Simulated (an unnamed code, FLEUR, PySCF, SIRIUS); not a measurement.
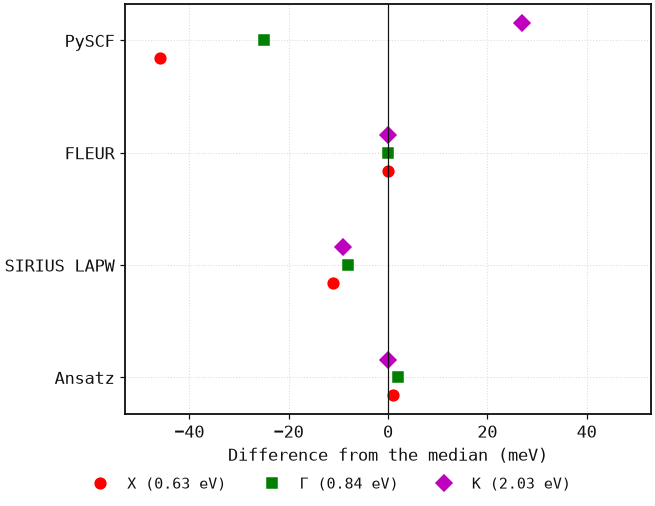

Lowest conduction level at each named k point, counted from the valence-band top at L, for rocksalt AgI, space group Fm-3m, 2 atoms in the primitive cell; cubic a = 6.169 Å. Four programs ran PBEsol (no spin polarisation, no spin-orbit coupling) on the same cell and 8×8×8 k mesh. The plot shows each result less the median of the plane-wave and all-electron runs, which the legend gives.

What spread should one expect between these programs?

Answer. The plane-wave and all-electron programs (unnamed code, SIRIUS LAPW and FLEUR) agree within 13 meV at these points. PySCF departs by up to −46 meV (at X). At a point that isn't plotted the departure is larger: +120 meV for PySCF at L.

| program | kind | valence electrons | X (eV) | Γ (eV) | K (eV) |
| --- | --- | --- | --- | --- | --- |
| unnamed code | plane waves | 36 | 0.631 | 0.841 | 2.033 |
| SIRIUS LAPW | all-electron | – | 0.619 | 0.831 | 2.024 |
| FLEUR | all-electron | – | 0.630 | 0.839 | 2.033 |
| PySCF | local basis | 18 | 0.584 | 0.814 | 2.060 |

Settings. Unnamed-code PAW, 420 eV cutoff, Fermi-Dirac smearing of 0.05 eV (unnamed code). all-electron FP-LAPW, Fermi-Dirac smearing of 0.05 eV (SIRIUS). all-electron, Fermi-Dirac smearing of 0.05 eV (FLEUR MaX-R8.1 (later development tree)). DZVP-MOLOPT-SR/GTH-PBE (potentials made for PBE), 8×8×8 k mesh in the self-consistent step, Fermi-Dirac smearing of 0.05 eV (PySCF 2.14.0).

Spin-orbit coupling is left out, which matters for I. LDA, GGA and most meta-GGA functionals understate gaps. The usual form of AgI is wurtzite or zincblende. The unnamed code: the PAW data sets were made with another functional. PySCF: the potentials were made for another functional. PySCF: the basis of atomic orbitals isn't converged, which shifts gaps and empty levels.

Wall times with 2 atoms in the input: PBEsol single point in the unnamed code, 0.78 s on 2 threads, on Arm Neoverse V1 or Intel Xeon Platinum 8488C (Sapphire Rapids). The hosts were shared with other jobs. The unnamed code was a development build.
